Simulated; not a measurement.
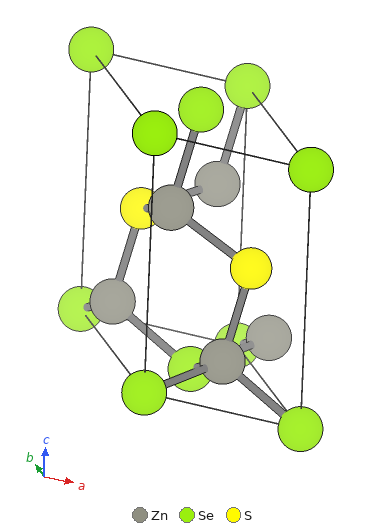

The image is a ball-and-stick drawing of a crystal, viewed slightly off an axis. The outline marks the unit cell.

Cell: a = 3.886 Å, b = 6.726 Å, c = 6.735 Å, α = 99.61°, β = 106.77°, γ = 90.00°.

**Count the atoms and give the formula.**

Zn$_{2}$SeS. The cell holds 4 Zn, 2 Se, 2 S, counting shared atoms by their share.

**Does the bonding give isolated units, chains, sheets or a framework?**

The bonds build a three-dimensional framework.

Starting structure: a structure listed in the Materials Project. Relaxation method: unnamed code, DFT, PBEsol, plane waves, PAW.

Run time: the PBEsol relaxation behind this (8 atoms in its input) took 4.8 min (wall time) on 2 threads of Arm Neoverse V1, with a peak memory of 0.78 GiB. The host was shared, and the program was a development build.
